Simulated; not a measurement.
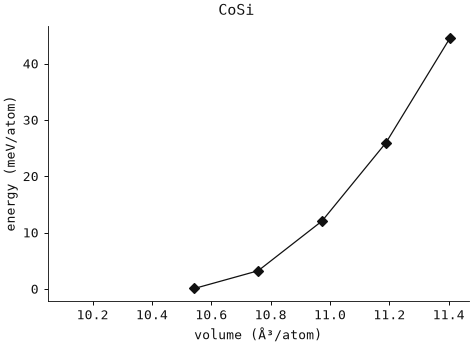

Plotted: energy against volume for CoSi, space group Pm-3m (No. 221).

Cell as given: a = 2.781 Å, b = 2.781 Å, c = 2.781 Å, α = 90.00°, β = 90.00°, γ = 90.00°; 2 atoms.

Method: plane-wave DFT, collinear spins; energies at scaled volumes of the given cell, shape and fractions fixed, counted from the fit's minimum, third-order Birch-Murnaghan fit. Level: HSE06, collinear spin.

| setting | value |
| --- | --- |
| k mesh | 6×6×6 |
| occupations | Fermi–Dirac |
| smearing width | 0.05 eV |
| potentials | built-in PAW |
| wave cutoff | 420 eV |
| density cutoff | 1680 eV |

The points at volume 10.11 Å³/atom and 10.33 Å³/atom are left out of the plot. What values does the calculation give there?

```tsv
volume (Å³/atom)	energy (meV/atom)
10.11	13.02
10.33	2.94
```

Limits of the calculation: state may lie high.

The HSE06 equation of state behind this (2 atoms in its input) took 3.4 min (wall time) on 2 threads of AMD EPYC 7R13 (Zen 3). The host was shared, so the time is rough. The program was a development build.
